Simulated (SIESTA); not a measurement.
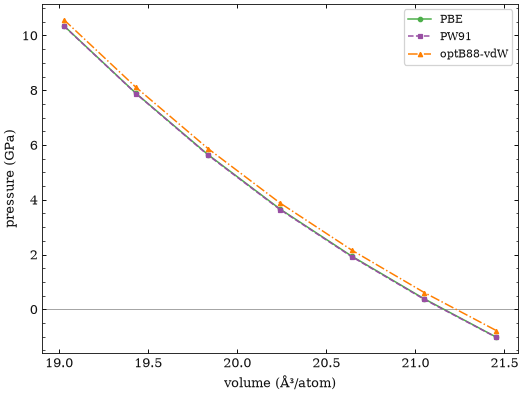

How it was computed, with SIESTA 5.4.2: DFT in numerical atomic orbitals with pseudopotentials, no spin polarisation; energies at scaled volumes of the given cell, shape and fractions fixed, counted from the fit's minimum, third-order Birch-Murnaghan fit. All runs: no spin polarisation.

- k mesh: 8×8×8
- occupations: Fermi–Dirac
- smearing width: 0.05 eV
- potentials: PseudoDojo 0.4 standard NC

Pressure against volume, with one curve for each functional, for GaP (space group F-43m).

The fitted equilibrium volumes, smallest first, are PW91 21.139, PBE 21.140, optB88-vdW 21.222 Å³/atom. The fitted bulk moduli, smallest first, are optB88-vdW 72.2, PW91 74.6, PBE 74.9 GPa. For PBE, the pressure falls from 10.36 GPa at volume 19.03 Å³/atom to −1.02 GPa at 21.45 Å³/atom, and changes sign near 21.16 Å³/atom. For PW91, the pressure falls from 10.35 GPa at volume 19.03 Å³/atom to −1.03 GPa at 21.45 Å³/atom, and changes sign near 21.15 Å³/atom. For optB88-vdW, the pressure falls from 10.58 GPa at volume 19.03 Å³/atom to −0.78 GPa at 21.45 Å³/atom, and changes sign near 21.23 Å³/atom.

Run times: 24 timed runs behind this (inputs of 2 atoms) needed 51 s to 8.4 min of wall time each (median 64 s), on one thread of Arm Neoverse V2. Of these: PBE single point (7 runs), 51 to 64 s each; optB88-vdW equation of state, 8.4 min. Each time covers all that its run computed. The hosts were shared, so the times are rough.
